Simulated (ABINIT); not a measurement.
GaP: single-point calculation

GaP (P6₃mc, 4 atoms in the cell), computed with Kohn-Sham DFT of a periodic cell, PBE, JTH PAW PBE v2.0, no spin polarisation (ABINIT 10.8.3).

The structure derives from a Materials Project entry.

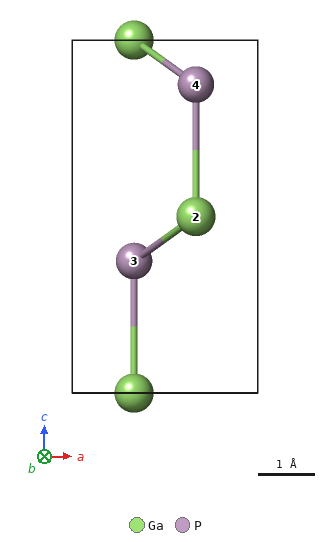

Figure 1. The input geometry (ball-and-stick view of the cell of the calculation, along the b axis; atoms are numbered from 1 in the order of the input).

## Summary

- outcome: converged
- space group (tolerance 0.01 Å): P6₃mc (186)
- electrons treated: 36
- free energy: −4668.0206 eV
- Fermi energy: 5.550 eV
- gap on the k-point mesh: 1.28 eV
- pressure: −0.19 GPa
- largest force (length of the vector): under 0.001 eV/Å
- hardware: 1 thread of Arm Neoverse N1, 24 GiB of memory available, shared host
- wall time: 31 s
- peak memory: 0.12 GiB

## Input
```
# Pseudopotentials
pp_dirpath "./"
pseudos "Ga.GGA_PBE-JTH.xml, P.GGA_PBE-JTH.xml"

# Structure
acell 3*1.0
rprim
     7.3403733002     0.0000000000     0.0000000000
    -3.6701866596     6.3569497527     0.0000000000
     0.0000000000     0.0000000000    12.0901574145
ntypat 2
znucl 31 15
natom 4
typat 1 1 2 2
xcart
    -0.0000000430     4.2379665230    -0.0004493912
     3.6701866837     2.1189832297     6.0446293161
    -0.0000000430     4.2379665230     4.5221682642
     3.6701866837     2.1189832297    10.5672469715
chkprim 0
chksymtnons 0
tolsym 1.0e-6

# Plane-wave basis
ecut 15.0
pawecutdg 30.0

# k points
kptopt 1
ngkpt 6 6 3
nshiftk 1
shiftk 0.0 0.0 0.0

# Exchange and correlation
ixc 11

# Bands and occupations
nband 22
occopt 3
tsmear 0.00183747

# SCF cycle
nstep 100
tolvrs 1.0e-9

# Output
iomode 3
prtwf 0
prteig 0
prtebands 0
prtden 1
prtvha 1
prtvclmb 1
prtpot 1
```

Launch command:
```bash
abinit run.abi > log 2>&1
```

## Output
```
.Version 10.8.3 of ABINIT
 Symmetries : space group P6_3 m c (#186); Bravais hP (primitive hexag.)
================================================================================
 Values of the parameters that define the memory need of the present run
     intxc =       0    ionmov =       0      iscf =      17    lmnmax =      18
     lnmax =       6     mgfft =      45  mpssoang =       3    mqgrid =    3001
     natom =       4  nloc_mem =       2    nspden =       1   nspinor =       1
    nsppol =       1      nsym =      12    n1xccc =       1    ntypat =       2
    occopt =       3   xclevel =       2
       mpw =        1579          nfft =       32805          nkpt =          14
 PAW method is used; the additional fine FFT grid is defined by:
   mgfftf=        60    nfftf =     96000
================================================================================
================================================================================

--------------------------------------------------------------------------------
------------- Echo of variables that govern the present computation ------------
--------------------------------------------------------------------------------
 -outvars: echo values of preprocessed input variables --------
            acell      1.0000000000E+00  1.0000000000E+00  1.0000000000E+00 Bohr
              amu      6.97230000E+01  3.09737620E+01
          chkprim           0
      chksymtnons           0
             ecut      1.50000000E+01 Hartree
              ixc          11
         kptrlatt        6    0    0      0    6    0      0    0    3
          kptrlen      3.62704722E+01
            natom           4
            nband          22
            ngfft          27      27      45
          ngfftdg          40      40      60
             nkpt          14
            nstep         100
             nsym          12
           ntypat           2
           occopt           3
        pawecutdg      3.00000000E+01 Hartree
         pawxcdev           0
        prtebands           0
           prteig           0
           prtpot           1
         prtvclmb           1
           prtvha           1
            prtwf           0
            rprim      7.3403733002E+00  0.0000000000E+00  0.0000000000E+00
                      -3.6701866596E+00  6.3569497527E+00  0.0000000000E+00
                       0.0000000000E+00  0.0000000000E+00  1.2090157415E+01
          spgroup         186
           tolsym      1.00000000E-06
           tolvrs      1.00000000E-09
           tsmear      1.83747000E-03 Hartree
            typat      1  1  2  2
           useylm           1
           xangst     -8.1824642342E-09  2.2426352946E+00 -2.3780755520E-04
                       1.9421791272E+00  1.1213176487E+00  3.1986800803E+00
                      -8.1824642342E-09  2.2426352946E+00  2.3930283877E+00
                       1.9421791272E+00  1.1213176487E+00  5.5919462755E+00
            xcart     -1.5462616438E-08  4.2379665071E+00 -4.4939115000E-04
                       3.6701866378E+00  2.1189832562E+00  6.0446293161E+00
                      -1.5462616438E-08  4.2379665071E+00  4.5221682642E+00
                       3.6701866378E+00  2.1189832562E+00  1.0567246972E+01
             xred      3.3333333251E-01  6.6666666750E-01 -3.7169999909E-05
                       6.6666666584E-01  3.3333333417E-01  4.9996283000E-01
                       3.3333333251E-01  6.6666666750E-01  3.7403717001E-01
                       6.6666666584E-01  3.3333333417E-01  8.7403717001E-01
            znucl       31.00000   15.00000

================================================================================

 chkinp: Checking input parameters for consistency.

================================================================================
== DATASET  1 ==================================================================

--- !DatasetInfo
iteration_state: {dtset: 1, }
dimensions: {natom: 4, nkpt: 14, mband: 22, nsppol: 1, nspinor: 1, nspden: 1, mpw: 1579, }
cutoff_energies: {ecut:  15.0, pawecutdg:  30.0, }
electrons: {nelect:   3.60000000E+01, charge:   0.00000000E+00, occopt:   3.00000000E+00, tsmear:   1.83747000E-03, }
meta: {optdriver: 0, ionmov: 0, optcell: 0, iscf: 17, paral_kgb: 0, }
...

 Exchange-correlation functional for the present dataset will be:
  GGA: Perdew-Burke-Ernzerhof functional - ixc=11
  J.P.Perdew, K.Burke, M.Ernzerhof, PRL 77, 3865 (1996)

 Real(R)+Recip(G) space primitive vectors, cartesian coordinates (Bohr,Bohr^-1):
 R(1)=  7.3403733  0.0000000  0.0000000  G(1)=  0.1362329  0.0786541  0.0000000
 R(2)= -3.6701867  6.3569498  0.0000000  G(2)=  0.0000000  0.1573081  0.0000000
 R(3)=  0.0000000  0.0000000 12.0901574  G(3)=  0.0000000  0.0000000  0.0827119
 Unit cell volume ucvol=  5.6415557E+02 bohr^3
 Angles (23,13,12)=  9.00000000E+01  9.00000000E+01  1.20000000E+02 degrees

 Coarse grid specifications (used for wave-functions):

 getcut: wavevector=  0.0000  0.0000  0.0000  ngfft=  27  27  45
         ecut(hartree)=     15.000   => boxcut(ratio)=   2.03363

 Fine grid specifications (used for densities):

 getcut: wavevector=  0.0000  0.0000  0.0000  ngfft=  40  40  60
         ecut(hartree)=     30.000   => boxcut(ratio)=   2.01277

--- Pseudopotential description ------------------------------------------------
- pspini: atom type   1  psp file is ./Ga.GGA_PBE-JTH.xml
 Pseudopotential format is: paw10
 basis_size (lnmax)=  6 (lmn_size= 18), orbitals=   0   0   1   1   2   2
 Spheres core radius: rc_sph= 2.10359248
 Shapefunction is BESSEL type: shapef(r,l)=aa(1,l)*jl(q(1,l)*r)+aa(2,l)*jl(q(2,l)*r)
 Radius for shape functions =  1.80829011
 Compensation charge density is not taken into account in XC energy/potential

- pspini: atom type   2  psp file is ./P.GGA_PBE-JTH.xml
 Pseudopotential format is: paw10
 basis_size (lnmax)=  4 (lmn_size=  8), orbitals=   0   0   1   1
 Spheres core radius: rc_sph= 1.60765221
 Shapefunction is SIN type: shapef(r)=[sin(pi*r/rshp)/(pi*r/rshp)]**2
 Radius for shape functions =  1.60765221
 Compensation charge density is not taken into account in XC energy/potential

   1.73248220E+03                                ecore*ucvol(ha*bohr**3)
--------------------------------------------------------------------------------

================================================================================

--- !BeginCycle
iteration_state: {dtset: 1, }
solver: {iscf: 17, nstep: 100, nline: 4, wfoptalg: 10, }
tolerances: {tolvrs: 1.00E-09, }
...

     iter   Etot(hartree)      deltaE(h)  residm     nres2
 ETOT  1  -171.49713072514    -1.715E+02 5.689E-02 4.000E+00
 ETOT  2  -171.54701388284    -4.988E-02 1.099E-02 4.845E-01
 ETOT  3  -171.54643276202     5.811E-04 4.448E-03 6.311E-02
 ETOT  4  -171.54648895371    -5.619E-05 4.129E-04 7.378E-03
 ETOT  5  -171.54653550244    -4.655E-05 5.122E-04 1.547E-03
 ETOT  6  -171.54659251879    -5.702E-05 3.661E-05 8.002E-05
 ETOT  7  -171.54659316559    -6.468E-07 9.059E-05 1.070E-05
 ETOT  8  -171.54659384812    -6.825E-07 1.158E-05 3.091E-07
 ETOT  9  -171.54659385976    -1.163E-08 2.856E-05 5.192E-08
 ETOT 10  -171.54659386191    -2.158E-09 7.640E-06 2.991E-09
 ETOT 11  -171.54659386196    -4.522E-11 8.657E-06 4.032E-10

 At SCF step   11       nres2   =  4.03E-10 < tolvrs=  1.00E-09 =>converged.

 Cartesian components of stress tensor (hartree/bohr^3)
  sigma(1 1)=  6.40090313E-06  sigma(3 2)=  0.00000000E+00
  sigma(2 2)=  6.40090061E-06  sigma(3 1)=  0.00000000E+00
  sigma(3 3)=  7.04523901E-06  sigma(2 1)=  8.14434695E-12

--- !ResultsGS
iteration_state: {dtset: 1, }
comment   : Summary of ground state results
lattice_vectors:
- [  7.3403733,   0.0000000,   0.0000000, ]
- [ -3.6701867,   6.3569498,   0.0000000, ]
- [  0.0000000,   0.0000000,  12.0901574, ]
lattice_lengths: [   7.34037,    7.34037,   12.09016, ]
lattice_angles: [ 90.000,  90.000, 120.000, ] # degrees, (23, 13, 12)
lattice_volume:   5.6415557E+02
convergence: {deltae: -4.522E-11, res2:  4.032E-10, residm:  8.657E-06, diffor: null, }
etotal    :  -1.71546594E+02
entropy   :   0.00000000E+00
fermie    :   2.03968648E-01
cartesian_stress_tensor: # hartree/bohr^3
- [  6.40090313E-06,   8.14434695E-12,   0.00000000E+00, ]
- [  8.14434695E-12,   6.40090061E-06,   0.00000000E+00, ]
- [  0.00000000E+00,   0.00000000E+00,   7.04523901E-06, ]
pressure_GPa:  -1.9464E-01
xred      :
- [  3.3333E-01,   6.6667E-01,  -3.7170E-05, Ga]
- [  6.6667E-01,   3.3333E-01,   4.9996E-01, Ga]
- [  3.3333E-01,   6.6667E-01,   3.7404E-01,  P]
- [  6.6667E-01,   3.3333E-01,   8.7404E-01,  P]
cartesian_forces: # hartree/bohr
- [ -3.28676761E-26,   3.79523232E-26,   2.06138265E-06, ]
- [  4.22584407E-26,  -2.71088023E-26,   2.06138265E-06, ]
- [  1.40861469E-26,   2.10507269E-35,  -2.06138265E-06, ]
- [ -2.34769115E-26,  -1.08435210E-26,  -2.06138265E-06, ]
force_length_stats: {min:   2.06138265E-06, max:   2.06138265E-06, mean:   2.06138265E-06, }
...

 Integrated electronic density in atomic spheres:
 ------------------------------------------------
 Atom  Sphere_radius  Integrated_density
    1        2.10359         11.05910741
    2        2.10359         11.05910741
    3        1.60765          1.57550984
    4        1.60765          1.57550984

================================================================================

 ----iterations are completed or convergence reached----

 Mean square residual over all n,k,spin=   79.771E-09; max=  86.565E-07
 reduced coordinates (array xred) for    4 atoms
       0.333333332506      0.666666667500     -0.000037170000
       0.666666665840      0.333333334167      0.499962830000
       0.333333332506      0.666666667500      0.374037170006
       0.666666665840      0.333333334167      0.874037170006
 rms dE/dt=  1.9177E-05; max dE/dt=  2.9655E-06; dE/dt below (all hartree)
    1       0.000000000000     -0.000000000000     -0.000046879404
    2      -0.000000000000      0.000000000000     -0.000046879404
    3      -0.000000000000      0.000000000000      0.000002965477
    4       0.000000000000      0.000000000000      0.000002965477

 cartesian coordinates (angstrom) at end:
    1     -0.00000000818246     2.24263529460597    -0.00023780755520
    2      1.94217912716901     1.12131764870525     3.19868008026629
    3     -0.00000000818246     2.24263529460597     2.39302838768642
    4      1.94217912716901     1.12131764870525     5.59194627550790

 cartesian forces (hartree/bohr) at end:
    1     -0.00000000000000     0.00000000000000     0.00000206138265
    2      0.00000000000000    -0.00000000000000     0.00000206138265
    3      0.00000000000000     0.00000000000000    -0.00000206138265
    4     -0.00000000000000    -0.00000000000000    -0.00000206138265
 frms,max,avg= 1.1901398E-06 2.0613827E-06   0.000E+00  0.000E+00  1.816E-06 h/b

 cartesian forces (eV/Angstrom) at end:
    1     -0.00000000000000     0.00000000000000     0.00010600055803
    2      0.00000000000000    -0.00000000000000     0.00010600055803
    3      0.00000000000000     0.00000000000000    -0.00010600055803
    4     -0.00000000000000    -0.00000000000000    -0.00010600055803
 frms,max,avg= 6.1199451E-05 1.0600056E-04   0.000E+00  0.000E+00  9.339E-05 e/A
 length scales=  1.000000000000  1.000000000000  1.000000000000 bohr
              =  0.529177210544  0.529177210544  0.529177210544 angstroms
 Fermi (or HOMO) energy (hartree) =   0.20397   Average Vxc (hartree)=  -0.33797
 Eigenvalues (hartree) for nkpt=  14  k points:
 kpt#   1, nband= 22, wtk=  0.00926, kpt=  0.0000  0.0000  0.0000 (reduced coord)
  -0.35880   -0.35614   -0.35598   -0.35598   -0.35550   -0.35550   -0.35322   -0.35322
  -0.35255   -0.35255   -0.27442   -0.20257   -0.06126    0.13609    0.13609    0.17378
   0.17989    0.17989    0.22687    0.23779    0.31497    0.31497
      occupation numbers for kpt#   1
   2.00000    2.00000    2.00000    2.00000    2.00000    2.00000    2.00000    2.00000
   2.00000    2.00000    2.00000    2.00000    2.00000    2.00000    2.00000    2.00000
   2.00000    2.00000    0.00001    0.00000    0.00000    0.00000
 prteigrs : prtvol=0 or 1, do not print more k-points.

--- !EnergyTerms
iteration_state     : {dtset: 1, }
comment             : Components of total free energy in Hartree
kinetic             :  1.48331057785663E+01
hartree             :  5.61175546571751E+01
xc                  : -7.72384537829403E+00
Ewald energy        : -9.53589562704231E+01
psp_core            :  3.07092988250430E+00
local_psp           : -1.45958301016771E+02
PAW spherical_terms :  3.47290352890205E+00
internal            : -1.71546608818340E+02
'-kT*entropy'       : -3.98249335961750E-09
total_energy        : -1.71546608822323E+02
total_energy_eV     : -4.66802103185244E+03
...

--- !EnergyTermsDC
iteration_state     : {dtset: 1, }
comment             : '"Double-counting" decomposition of free energy'
band_energy         : -7.21172799049198E+00
Ewald energy        : -9.53589562704231E+01
psp_core            :  3.07092988250430E+00
xc_dc               : -5.49613098799721E+01
PAW spherical_terms : -1.70855295995935E+01
internal            : -1.71546593857976E+02
'-kT*entropy'       : -3.98249335961750E-09
total_energy_dc     : -1.71546593861959E+02
total_energy_dc_eV  : -4.66802062476020E+03
...

--- !EnergyTermsWithPAWCore
iteration_state     : {dtset: 1, }
comment             : 'Components of total free energy, including PAW core contributions'
Total energy        : -4.57234450966954E+03
Total energy DC     : -4.57234449470918E+03
Total energy (eV)   : -1.24419832502309E+05
Total energy DC (eV): -1.24419832095216E+05
...

 Cartesian components of stress tensor (hartree/bohr^3)
  sigma(1 1)=  6.40090313E-06  sigma(3 2)=  0.00000000E+00
  sigma(2 2)=  6.40090061E-06  sigma(3 1)=  0.00000000E+00
  sigma(3 3)=  7.04523901E-06  sigma(2 1)=  8.14434695E-12

-Cartesian components of stress tensor (GPa)         [Pressure= -1.9464E-01 GPa]
- sigma(1 1)=  1.88321072E-01  sigma(3 2)=  0.00000000E+00
- sigma(2 2)=  1.88320998E-01  sigma(3 1)=  0.00000000E+00
- sigma(3 3)=  2.07278088E-01  sigma(2 1)=  2.39614960E-07

== END DATASET(S) ==============================================================
================================================================================

 -outvars: echo values of variables after computation  --------
            acell      1.0000000000E+00  1.0000000000E+00  1.0000000000E+00 Bohr
           etotal     -1.7154659386E+02
            fcart     -3.2867676088E-26  3.7952323216E-26  2.0613826545E-06
                       4.2258440684E-26 -2.7108802269E-26  2.0613826545E-06
                       1.4086146895E-26  2.1050726862E-35 -2.0613826545E-06
                      -2.3476911491E-26 -1.0843520968E-26 -2.0613826545E-06
            rprim      7.3403733002E+00  0.0000000000E+00  0.0000000000E+00
                      -3.6701866596E+00  6.3569497527E+00  0.0000000000E+00
                       0.0000000000E+00  0.0000000000E+00  1.2090157415E+01
           strten      6.4009031273E-06  6.4009006141E-06  7.0452390070E-06
                       0.0000000000E+00  0.0000000000E+00  8.1443469467E-12
           xangst     -8.1824642342E-09  2.2426352946E+00 -2.3780755520E-04
                       1.9421791272E+00  1.1213176487E+00  3.1986800803E+00
                      -8.1824642342E-09  2.2426352946E+00  2.3930283877E+00
                       1.9421791272E+00  1.1213176487E+00  5.5919462755E+00
             xred      3.3333333251E-01  6.6666666750E-01 -3.7169999909E-05
                       6.6666666584E-01  3.3333333417E-01  4.9996283000E-01
                       3.3333333251E-01  6.6666666750E-01  3.7403717001E-01
                       6.6666666584E-01  3.3333333417E-01  8.7403717001E-01
 Calculation completed.
```
